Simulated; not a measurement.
BN: several calculations on one system

**1. Vibrations**

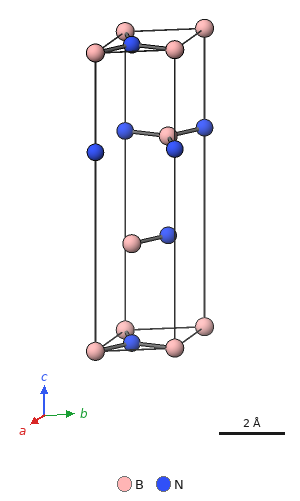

Normal modes of crystalline BN, space group R3m (No. 160), at the zone centre. Style: ball-and-stick. Shown: the conventional cell (3 times the calculation's cell), slightly off an axis. Lengths and directions refer to the drawn axes.

Theory: DFT LDA, scalar-relativistic, plane waves, PAW.

The input:
```yaml
crystal:
  lattice:
    - [1.2442985526, 0.7183961043, 3.2240992006]
    - [-1.2442985526, 0.7183961043, 3.2240992006]
    - [0.0, -1.4367922086, 3.2240992005]
  atoms:
    - { symbol: B, position: [0.9997405139, 0.9997405139, 0.9997405139] }
    - { symbol: "N", position: [0.3326924861, 0.3326924861, 0.3326924861] }
basis:
  ecutwfc: 420
kpoints:
  mp_grid: { grid: [12, 12, 12] }
hamiltonian:
  xc: lda
scf:
  occupations: { method: fixed }
output:
  eigenvalues: true
phonons:
  method: dfpt
  dielectric: true
  rigid_motions: translations
  eigenvectors: true
```

Launched with:
```bash
dft run input.yaml --threads 1 --pin off --max-ram 3072MiB --backend cpu --events-out ev --progress --plain --runs-dir out
```

Frequencies are those without the non-analytic (LO–TO) term.

**List the optical modes.**

The calculation's cell holds 2 atoms, so there are 3 optical modes, in 2 levels. The optical modes span A₁ + E. No level is unstable.

| level | symmetry | frequency (cm⁻¹) | activity |
| --- | --- | --- | --- |
| 1 | A₁ | 758 | infrared- and Raman-active |
| 2 | E | 1387 | infrared- and Raman-active |

The modes drawn as arrows (one member of each degenerate set):

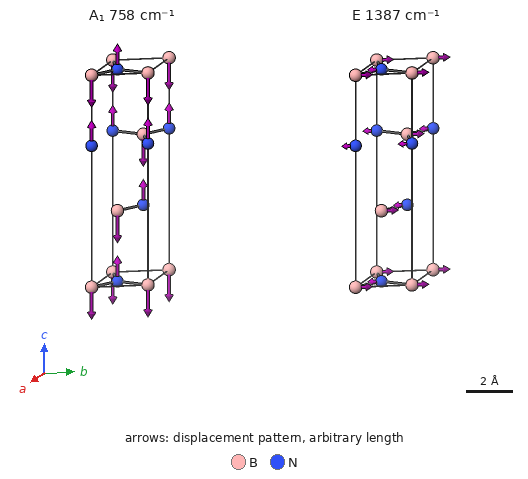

**2. Vibrations**

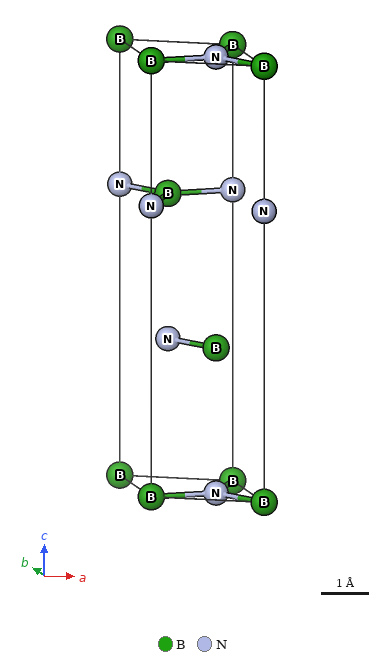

Lattice vibrations of crystalline BN at 0.98 times its rest volume, space group R3m (No. 160), at the zone centre. The picture is a ball-and-stick view of the conventional cell (3 times the calculation's cell), seen slightly off an axis. Lengths and directions refer to the drawn axes.

All numbers below come from DFT LDA, scalar-relativistic, plane waves, PAW. Set-up: plane-wave cutoff 420 eV; k-point mesh 12 × 12 × 12; occupations fixed; no spin polarisation.

Frequencies are those without the non-analytic (LO–TO) term.

Give the spectrum at this point.

Answer. The calculation's cell holds 2 atoms, so there are 3 optical modes, in 2 levels. The optical modes span A₁ + E. No level is unstable.

```csv
level,symmetry,frequency (cm⁻¹),activity
1,A₁,753,infrared- and Raman-active
2,E,1390,infrared- and Raman-active
```

The modes drawn as arrows (one member of each degenerate set):

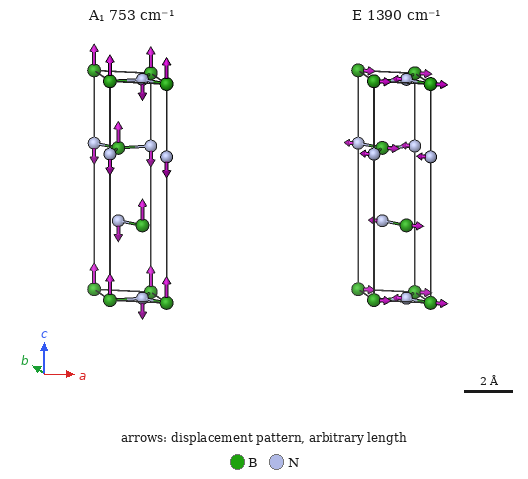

**3. One mode**

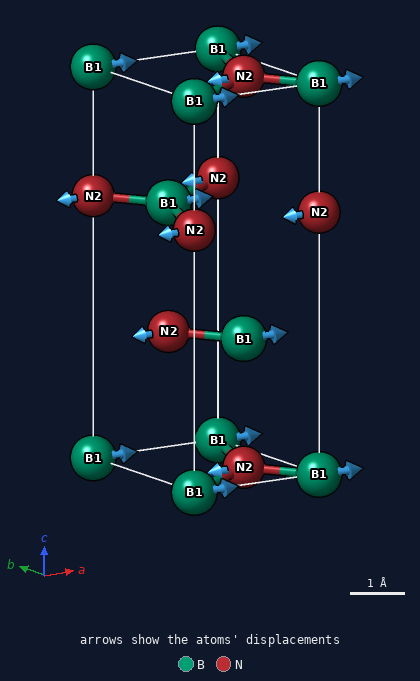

One vibrational mode of a crystal of BN relaxed at 18 GPa at the zone centre. The blue arrows are the displacements of the atoms (eigenvector over the root of the mass), of arbitrary overall length and sign. The picture is a ball-and-stick view of the conventional cell (3 times the calculation's cell), seen from a free direction. Lengths and directions refer to the drawn axes.

Computed with an electronic-structure code, DFT LDA, scalar-relativistic, plane waves, PAW. Settings: plane-wave cutoff 420 eV; k-point mesh 12 × 12 × 12; occupations fixed; target pressure 18 GPa; no spin polarisation.

Frequencies are those without the non-analytic (LO–TO) term.

**Describe the mode and give its frequency.**

This is the E mode (doubly degenerate; one member of the set is drawn) at 1450 cm⁻¹, the highest optical level, infrared- and Raman-active by symmetry. The B sublattice moves against the N sublattice, along a; it stretches short B–N bonds (1.42 Å); the kinetic energy is shared as B 56 %, N 44 %. Its infrared intensity is 52 (D/Å)²/amu for the set.

**4. Softest mode**

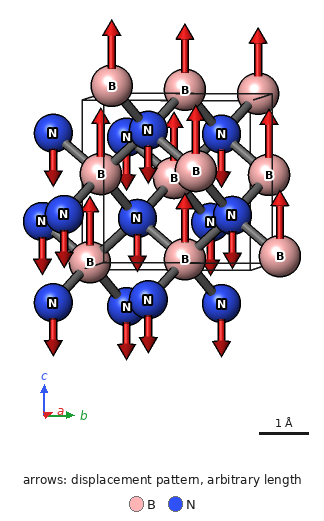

The lowest optical mode of crystalline BN relaxed at 35 GPa, space group F-43m (No. 216), at the zone centre. Displacements are drawn as red arrows; their common scale and sign are arbitrary. Style: ball-and-stick. Shown: the conventional cell (4 times the calculation's cell), from a free direction. Lengths and directions refer to the drawn axes.

Theory: DFT LDA, scalar-relativistic, plane waves, PAW. Settings: plane-wave cutoff 420 eV; k-point mesh 12 × 12 × 12; occupations fixed; target pressure 35 GPa; no spin polarisation.

Frequencies are those without the non-analytic (LO–TO) term.

Is the structure stable against all modes at this point?

Yes: this softest mode has a real frequency, and so have all others here. That speaks for this wave vector alone: the rest of the zone isn't judged here. This is the T₂ mode (triply degenerate; one member of the set is drawn) at 35.1 THz, the only optical level, infrared- and Raman-active by symmetry. The B sublattice moves against the N sublattice, along c; the kinetic energy is shared as B 56 %, N 44 %.

**5. Softest mode**

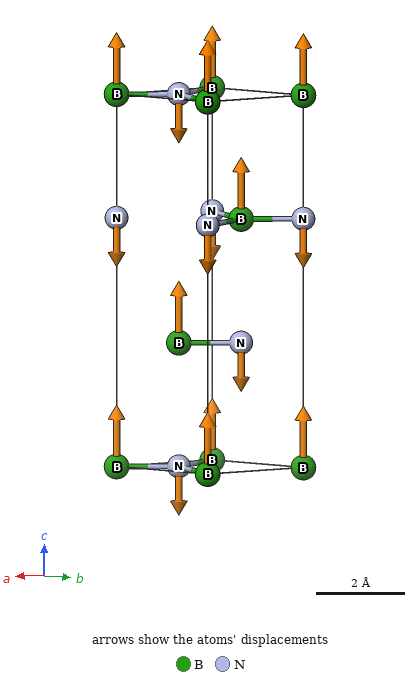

The lowest optical mode of a crystal of BN relaxed at 7 GPa, space group R3m (No. 160), at the zone centre. The orange arrows are the displacements of the atoms (eigenvector over the root of the mass), of arbitrary overall length and sign. A ball-and-stick model of the conventional cell (3 times the calculation's cell), seen from a free direction. Lengths and directions refer to the drawn axes.

All numbers below come from DFT LDA, scalar-relativistic, plane waves, PAW.

Input
```yaml
crystal:
  lattice:
    - [1.237932092, 0.7147204265, 2.8706456339]
    - [-1.237932092, 0.7147204265, 2.8706456339]
    - [0.0, -1.4294408531, 2.8706456338]
  atoms:
    - { symbol: B, position: [1.0003086213, 1.0003086213, 1.0003086213] }
    - { symbol: "N", position: [0.3321243787, 0.3321243787, 0.3321243787] }
basis:
  ecutwfc: 420
kpoints:
  mp_grid: { grid: [12, 12, 12] }
hamiltonian:
  xc: lda
scf:
  occupations: { method: fixed }
output:
  eigenvalues: true
phonons:
  method: dfpt
  dielectric: true
  rigid_motions: translations
  eigenvectors: true
```

Run as
```bash
dft run input.yaml --threads 1 --pin off --max-ram 3072MiB --backend cpu --events-out ev --progress --plain --runs-dir out
```

Frequencies are those without the non-analytic (LO–TO) term.

Question: Is this crystal at a minimum with respect to the drawn distortion?

Answer: Yes: this softest mode has a real frequency, and so have all others here. That speaks for this wave vector alone: the rest of the zone isn't judged here. This is the A₁ mode at 715 cm⁻¹, the lowest optical level, infrared- and Raman-active by symmetry. The B sublattice moves against the N sublattice, along c; the B–N bond lengths don't change to first order, so for these it is a bending, tilting or sliding motion; the kinetic energy is shared as B 56 %, N 44 %. Its infrared intensity is 4 (D/Å)²/amu.

Cost: 5 timed runs behind this (LDA phonon) took 14 to 23 s of wall time each (median 20 s), on one thread of Intel Xeon 6975P-C (Granite Rapids). The hosts were shared, and the program was a development build.
